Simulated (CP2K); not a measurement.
**A series of single points on P**

System: P (R-3m, 2 atoms in the cell).
Method: Kohn-Sham DFT of a periodic cell, PBEsol, GTH-PBE with UZH-TZVP basis, no spin polarisation (CP2K 2026.2).

The 6 runs differ only in the geometry, by an even scaling of the cell at fixed fractional positions. The structure derives from a Materials Project entry.

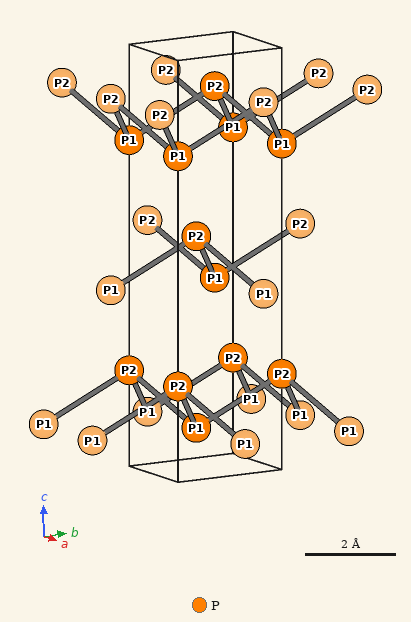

Figure 1. The structure of run 4 (ball-and-stick view of the cell 3 times as large as that of the calculation, set on its symmetry axes, seen slightly off an axis; neighbours outside the cell are drawn fainter; atoms are numbered from 1 in the order of the input).

**Input of run 4**
```
&GLOBAL
  PROJECT p_eos
  RUN_TYPE ENERGY_FORCE
  PRINT_LEVEL LOW
&END GLOBAL
&FORCE_EVAL
  METHOD QS
  STRESS_TENSOR ANALYTICAL
  &DFT
    BASIS_SET_FILE_NAME BASIS_MOLOPT_UZH
    POTENTIAL_FILE_NAME POTENTIAL_UZH
    WFN_RESTART_FILE_NAME previous-RESTART.kp
    &MGRID
      CUTOFF 450
      REL_CUTOFF 60
      NGRIDS 4
    &END MGRID
    &QS
      METHOD GPW
      EPS_DEFAULT 1.0E-10
    &END QS
    &KPOINTS
      SCHEME MONKHORST-PACK 9 9 9
      GAMMA_CENTERED T
      SYMMETRY T
      SYMMETRY_BACKEND SPGLIB
    &END KPOINTS
    &SCF
      SCF_GUESS RESTART
      EPS_SCF 1.0E-6
      MAX_SCF 100
      ADDED_MOS 10
      CHOLESKY OFF
      EPS_EIGVAL 1.0E-7
      &DIAGONALIZATION ON
        ALGORITHM STANDARD
      &END DIAGONALIZATION
      &MIXING ON
        METHOD BROYDEN_MIXING
        ALPHA 0.4
        BETA 1.5
        NBUFFER 8
      &END MIXING
      &SMEAR ON
        METHOD FERMI_DIRAC
        ELECTRONIC_TEMPERATURE [K] 580.226
      &END SMEAR
    &END SCF
    &XC
      &XC_FUNCTIONAL
        &GGA_X_PBE_SOL
        &END GGA_X_PBE_SOL
        &GGA_C_PBE_SOL
        &END GGA_C_PBE_SOL
      &END XC_FUNCTIONAL
    &END XC
    &PRINT
      &KPOINTS ON
      &END KPOINTS
      &MULLIKEN ON
      &END MULLIKEN
      &MO ON
        ENERGIES T
        OCCUPATION_NUMBERS T
        &EACH
          QS_SCF 0
        &END EACH
        ADD_LAST NUMERIC
      &END MO
    &END PRINT
  &END DFT
  &SUBSYS
    &CELL
      A 3.7347918519 0.0000000000 0.0000000000
      B 2.1187957393 3.0756096618 0.0000000000
      C 2.1187957392 1.1132640532 2.8670573660
      PERIODIC XYZ
    &END CELL
    &COORD
      SCALED
      P   0.7729197500 0.7729197500 0.7729197500
      P   0.2270802500 0.2270802500 0.2270802500
    &END COORD
    &KIND P
      BASIS_SET TZVP-MOLOPT-PBE-GTH-q5
      POTENTIAL GTH-PBE-q5
    &END KIND
    &PRINT
      &ATOMIC_COORDINATES ON
      &END ATOMIC_COORDINATES
      &CELL ON
      &END CELL
    &END PRINT
  &END SUBSYS
  &PRINT
    &FORCES ON
    &END FORCES
    &STRESS_TENSOR ON
    &END STRESS_TENSOR
  &END PRINT
&END FORCE_EVAL
```

Command:
```bash
OMP_NUM_THREADS=1 cp2k.psmp -i p_eos.inp -o p_eos.out
```

Lattice vectors (Å) and fractional positions of run 4:
```
   3.734792    0.000000    0.000000
   2.118796    3.075610    0.000000
   2.118796    1.113264    2.867057
P   0.772920  0.772920  0.772920
P   0.227080  0.227080  0.227080
```

Run 2 differs from it as follows:
```diff
-      A 3.7347918519 0.0000000000 0.0000000000
-      B 2.1187957393 3.0756096618 0.0000000000
-      C 2.1187957392 1.1132640532 2.8670573660
+      A 3.6600758846 0.0000000000 0.0000000000
+      B 2.0764084044 3.0140808912 0.0000000000
+      C 2.0764084043 1.0909927717 2.8097007654
```

**Results, with one run withheld**

```tsv
run	volume per atom (Å³)	free energy per atom, from the lowest run given (meV)	pressure (GPa)
1	15.175	18.12	6.74
2	15.498	?	?
3	15.821	0.59	2.09
4	16.467	0.00	−1.68
5	16.789	5.06	−3.32
6	17.112	13.27	−4.80
```

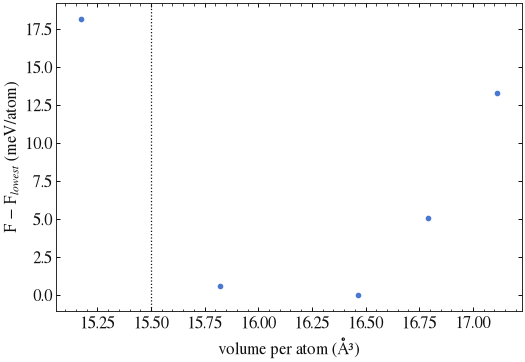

Figure 2. Free energy per atom of the runs given; the dotted line marks run 2.

Fit the runs given and predict run 2.

A cubic polynomial in V^(−2/3) (the Birch–Murnaghan form), fitted to the 5 runs given, misses them by under 0.01 meV per atom. With x = V^(−2/3) − 0.15589 Å⁻², it reads F = −1.4988 − 468.16 x + 4.3736e+05 x² − 54217 x³ (meV per atom). At run 2 it gives 7.02 meV per atom, and the run itself gives 7.01. The slope of the fit gives a pressure −dF/dV of 4.31 GPa there, and the run prints 4.33 GPa. The fit has its minimum at 16.164 Å³ per atom, where V d²F/dV² gives 94.3 GPa. Cell shape and fractional positions are held, so this is the stiffness under even scaling; the relaxed bulk modulus wasn't computed.

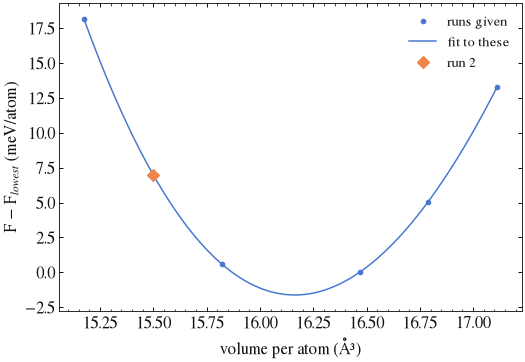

Figure 3. The fit and the withheld run.

**Some lines of the output (run 2)**
```
[...]
  Step     Update method      Time    Convergence         Total energy    Change
  Fermi energy:                                                 0.34937289508823
  Total energy:                                               -13.14954756715841
  Total energy (extrapolated to T->0):                        -13.14950733840926
 MO| E(Fermi):            0.349373 a.u.          9.506920 eV
 MO| Band gap:            0.195379 a.u.          5.316535 eV
 MO| Band gap:            0.209706 a.u.          5.706396 eV
 MO| Band gap:            0.233421 a.u.          6.351710 eV
 MO| Band gap:            0.220550 a.u.          6.001483 eV
 MO| Band gap:            0.216910 a.u.          5.902421 eV
 MO| Band gap:            0.159087 a.u.          4.328972 eV
 MO| Band gap:            0.188559 a.u.          5.130958 eV
 MO| Band gap:            0.240160 a.u.          6.535077 eV
 MO| Band gap:            0.218742 a.u.          5.952277 eV
```

Cost: 6 timed runs behind this (PBEsol single point; inputs of 2 atoms) took 14 to 19 s of wall time each (median 15 s), on one thread of Arm Neoverse V2. The hosts were shared with other jobs.
